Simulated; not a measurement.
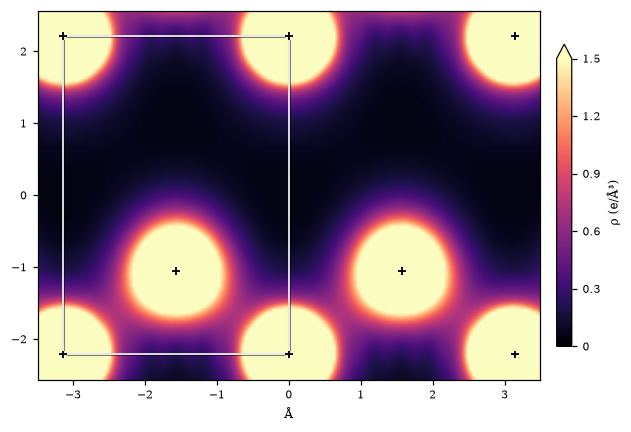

The valence pseudo-density on a plane through atoms (crosses mark nuclei in the plane).

Method: DFT LDA, scalar-relativistic, plane waves, PAW.

Candidates:
A. AlGaN₂, a = 3.14 Å, b = 3.14 Å, c = 4.42 Å, α = 90.00°, β = 90.00°, γ = 90.00°. Space group P-4m2; a cell that goes back to a database of computed crystals (as listed there, or changed since), not necessarily the ambient phase; computed pressure about −5 GPa in this cell.
B. Ta₂Si, a = 6.09 Å, b = 6.09 Å, c = 5.01 Å, α = 90.00°, β = 90.00°, γ = 90.00°. Space group I4/mcm; a cell that goes back to a database of computed crystals (as listed there, or changed since), not necessarily the ambient phase.

Question: Which system is this?

Answer: Candidate A: AlGaN₂ on the (100) plane of the conventional cell, which holds Ga and N. Ga–N (1.95 Å): ρ at the midpoint is about 0.74 e/Å³.

Of two timed runs behind this (LDA single point; inputs of 4 to 6 atoms), the shorter needed 15 s of wall time and the longer 41 s, on 1 to 2 threads of AMD EPYC (Zen 3) or Intel Xeon at 2.5 GHz (Skylake/Cascade Lake). The hosts were shared, and the program was a development build.
